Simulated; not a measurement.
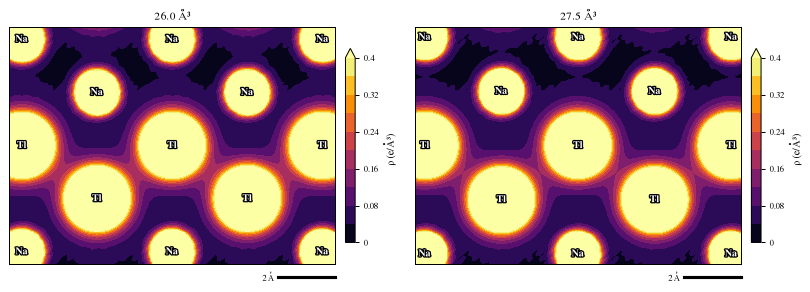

NaTl. The valence pseudo-density of cells scaled evenly to different volumes (given per atom above each panel), on the (11̄0) plane of each (indices in the axes of the cell below), at one length scale and on one colour scale.

Computed with Kohn-Sham DFT of a periodic cell, PBEsol, built-in PAW.

Core electrons are frozen (PAW), and the valence fields are smoothed inside the atomic spheres.

The largest cell:

```cif
data_structure
_symmetry_space_group_name_H-M 'P 1'
_symmetry_Int_Tables_number 1
_cell_length_a 5.3799
_cell_length_b 5.3799
_cell_length_c 5.3799
_cell_angle_alpha 60.000
_cell_angle_beta 60.000
_cell_angle_gamma 60.000
_cell_volume 110.11
loop_
_atom_site_label
_atom_site_type_symbol
_atom_site_fract_x
_atom_site_fract_y
_atom_site_fract_z
_atom_site_occupancy
Tl1 Tl 0.75000 0.75000 0.75000 1
Tl2 Tl 0.50000 0.50000 0.50000 1
Na1 Na 0.00000 0.00000 0.00000 1
Na2 Na 0.25000 0.25000 0.25000 1
```

| volume (Å³/atom) | Tl–Tl contact in the plane (Å) | ρ at its midpoint (e/Å³) | pressure (GPa) | 
| --- | --- | --- | --- |
| 25.97 | 3.231 | 0.176 | 0.2 | 
| 26.49 | 3.253 | ? | ? | 
| 27.53 | 3.295 | 0.159 | −1.0 | 

Estimate the missing row, and compare with the calculation.

Over the known rows ln ρ falls by 1.59 per Å of Tl–Tl distance (the line through the two), which gives 0.170 e/Å³ at 3.253 Å; the calculation gives 0.171 e/Å³. For the pressure, a straight line in volume between the neighbouring rows gives −0.2 GPa; the calculation gives −0.3.

Run times: 3 timed runs behind this (PBEsol single point; inputs of 4 atoms) needed 0.91 to 1 s of wall time each, on 2 threads of Intel Xeon 6975P-C (Granite Rapids). Launch command: `dft run input.yaml --threads 2 --pin off --max-ram 5632MiB --backend cpu --events-out ev --progress --plain --runs-dir out`. The hosts were shared, so the times are rough. The program was a development build.
